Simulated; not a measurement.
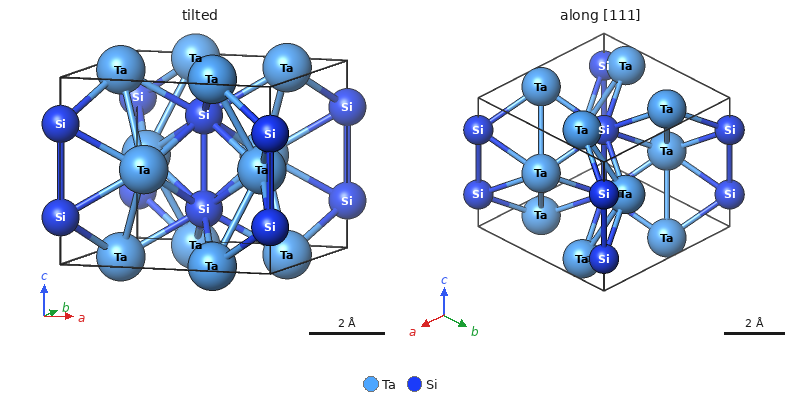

Ball-and-stick representation of a periodic structure, projected slightly off an axis and along [111]. The lines enclose the conventional unit cell; boundary atoms appear with their images. Cell: a = 5.983 Å, b = 5.983 Å, c = 5.049 Å, α = 90.00°, β = 90.00°, γ = 90.00°.

Characterise what is shown.

The solid is Ta$_{2}$Si. The atoms follow space group I4/mcm (No. 140); the Bravais lattice is body-centred tetragonal. The cell has 12 atoms, namely 8 Ta, 4 Si. Numbers of contacts at bonding distance: Ta 7 and Si 10. Some metal-metal contacts may not be counted.

The initial geometry was a structure listed in the Materials Project. The cell was then strained or its atoms displaced on purpose. The program was used for an electronic-structure calculation on it.

At this level of theory the cell isn't at rest (compressed, at 16 GPa), so its distances can differ from those at equilibrium, the more so the softer the solid.

Cost: a run of the r2SCAN single point behind this (6 atoms in its input) took 66 s on one thread of Arm Neoverse V1, with a peak memory of 0.87 GiB. The host was shared, so the time is rough. The program was a development build.
